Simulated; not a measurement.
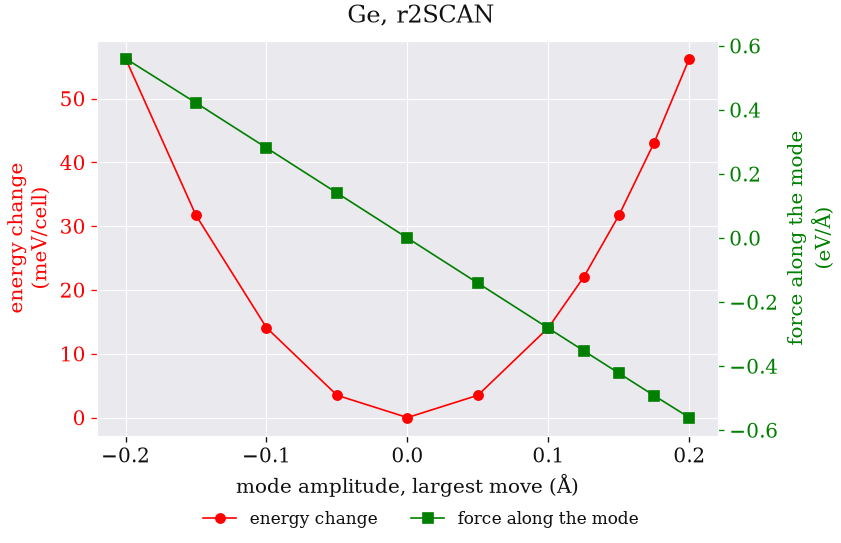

The plot gives the computed energy change and force along the mode against mode amplitude for Ge, space group Cmmm (No. 65).

The given structure:
```yaml
crystal:
  lattice:
    - [0.00000, 0.00000, -2.64622]
    - [2.77354, 0.00000, 0.00000]
    - [0.00000, -5.10098, 0.00000]
  atoms:
    - { symbol: Ge, position: [0.00000, 0.50000, 0.00000] }
    - { symbol: Ge, position: [0.00000, 0.00000, 0.50000] }
```

Displacement pattern for amplitude 1 (x, y, z for each atom, in the order of the cell):
| atom | x | y | z |
| --- | --- | --- | --- |
| Ge1 | 0.00 | 0.00 | −1.00 |
| Ge2 | 0.00 | 0.00 | 1.00 |

Calculation: a normal mode of the cell frozen into a crystal at growing amplitude, by plane-wave density functional theory with PAW datasets, free energies less that of the undisturbed cell; scalar-relativistic. Level: r2SCAN, no spin polarisation.

wave cutoff 500 eV; k mesh 22×22×12; occupations Gaussian; smearing width 0.15 eV; k shift (0, 0, 0) (mesh steps); start relaxed.

The points at mode amplitude −0.15, −0.05, 0.1 and 0.2 follow from computed ones by symmetry.

Is the given structure stable along this path?

Yes: the energy rises on both sides of the starting structure, which is therefore a minimum along this path.

What does the force along the mode do across the range?

It falls from 0.56 eV/Å at mode amplitude −0.200 Å to −0.56 eV/Å at 0.200 Å, and changes sign near 0.000 Å.

The computed values:

| mode amplitude, largest move (Å) | energy change (meV/cell) | force along the mode (eV/Å) |
| --- | --- | --- |
| −0.200 | 56.3 | 0.56 |
| −0.150 | 31.7 | 0.42 |
| −0.100 | 14.1 | 0.28 |
| −0.050 | 3.5 | 0.14 |
| 0.000 | 0.0 | 0.00 |
| 0.050 | 3.5 | −0.14 |
| 0.100 | 14.1 | −0.28 |
| 0.125 | 22.0 | −0.35 |
| 0.150 | 31.7 | −0.42 |
| 0.175 | 43.1 | −0.49 |
| 0.200 | 56.3 | −0.56 |

Timing: 7 of the runs behind this (r2SCAN single point; inputs of 2 atoms) took 38 to 52 s of wall time each (median 38 s), on 2 threads of Arm Neoverse V1. Launch command: `dft run input.yaml --threads 2 --pin off --max-ram 5120MiB --backend cpu --events-out ev --progress --plain --runs-dir out`. The hosts were shared with other jobs. The program was a development build.
